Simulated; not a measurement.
Consider InSe.

Input file:

```
crystal:
  lattice:
    - [2.0181972254, 1.1652067114, 8.3033250756]
    - [-2.0181972254, 1.1652067114, 8.3033250756]
    - [0.0, -2.3304134227, 8.3033250756]
  atoms:
    - { symbol: In, position: [4.7505e-05, 4.7505e-05, 4.7505e-05] }
    - { symbol: In, position: [0.112176689, 0.112176689, 0.112176689] }
    - { symbol: Se, position: [0.6151385374, 0.6151385374, 0.6151385374] }
    - { symbol: Se, position: [0.8303372686, 0.8303372686, 0.8303372686] }
basis:
  ecutwfc: 420
kpoints:
  mp_grid: { grid: [12, 12, 12] }
  band_path: { path: [VBM, CBM], npoints: 2 }
hamiltonian:
  xc: pbe
  dispersion: d3bj
scf:
  occupations: { method: gaussian, width: 0.02 }
output:
  forces: true
  stress: true
  eigenvalues: true
  write_density: true
  write_potential: true
  elf: true
  volumetric_format: npy
```

Run with:

```sh
dft run input.yaml --threads 1 --pin off --max-ram 2560MiB --backend cpu --events-out ev --progress --plain --runs-dir out
```

Below, planes, directions and counts refer to the conventional cell (a = 4.04 Å, b = 4.04 Å, c = 24.91 Å, α = 90.00°, β = 90.00°, γ = 120.00°).

Space group R3m.

The calculation used DFT PBE+D3(BJ), scalar-relativistic, plane waves, PAW.

### What will maps of the valence pseudo-density and electron localisation function show?

In–Se (2.66 Å): ρ is about 0.39 e/Å³ halfway; the ELF is about 0.50 at the midpoint.
In–In (2.79 Å): the density is about 0.34 e/Å³ at the midpoint; the ELF reaches about 0.55 near the midpoint.

### Does the calculation make it a metal, or give it a gap?

It is gapped, with a Kohn–Sham gap of 0.30 eV on the k-point mesh, an upper bound to the gap of this method.

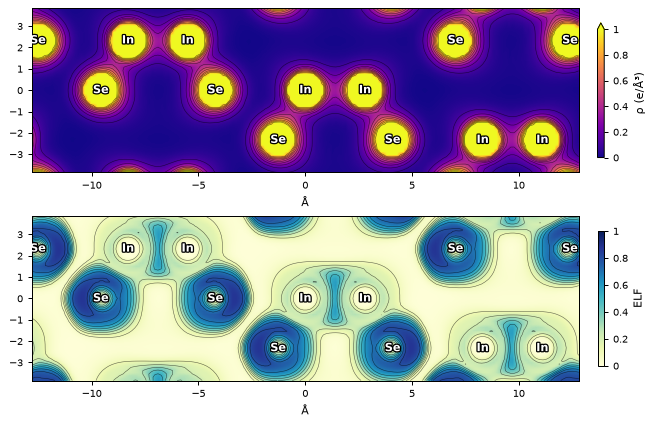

Computed valence pseudo-density and electron localisation function on the (110) plane of the conventional cell, in this order. 

The density is the valence pseudo-density of a PAW calculation; it isn't the true density close to the nuclei.
